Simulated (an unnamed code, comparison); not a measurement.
System: LaNiC₂ (orthorhombic Amm2), space group Amm2 (No. 38).

Calculation (unnamed code): density functional and related methods for the ideal system with static nuclei, beside a published experiment.

method PBEsol; wave cutoff 420 eV; k mesh 10x12x12.

The measurement: powder XRD, Rietveld refinement; powder.

What does the calculation give for the comparison of calculated and measured values of the lattice constant? The cases: a; b; c.

The mean deviation, computed less measured, is −0.070 Å and the mean absolute deviation 0.070 Å; every computed value is too low. The largest miss is that of c: 6.045 computed against 6.203 Å measured. The values, computed (measured): a 3.950 (3.960); b 4.521 (4.564); c 6.045 (6.203).

```csv
value,computed lattice constant (Å),measured
a,3.950,3.960
b,4.521,4.564
c,6.045,6.203
```

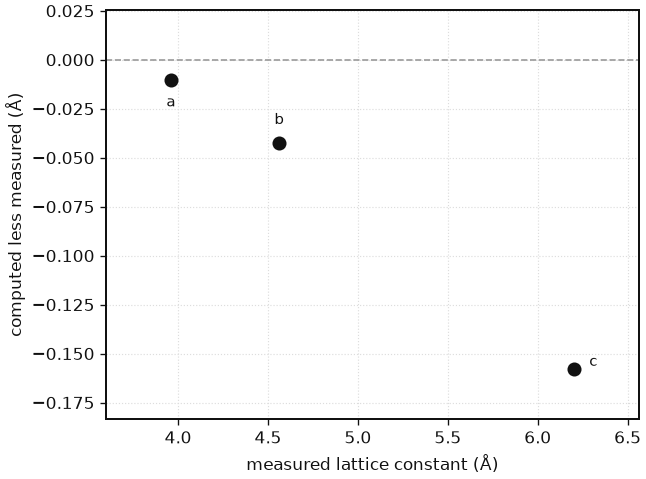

The deviations are plotted against the measured values.

Notes kept with the whole set of runs made for this paper; some concern runs or levels that aren't shown here:
- Cells, moduli and phonons were computed without spin-orbit coupling.
- The runs used are flagged as follows: more bands were taken in during the run (LDA elastic on 10×12×12).
- Plain PBE (with or without D3, U or spin-orbit coupling) is not among the levels shown.
- r2SCAN is not among the levels shown.

Wall time of the runs with 4 atoms in the input, where recorded: LDA cell relaxation, 75 s; PBEsol cell relaxation, 4.2 min; LDA elastic-constant run, 13 min; PBEsol elastic-constant run, 38 min. They ran on 2 threads of Arm Neoverse V1 or Intel Xeon 6975P-C (Granite Rapids). Each time covers all that its run computed. The hosts were shared, and the unnamed code was a development build.
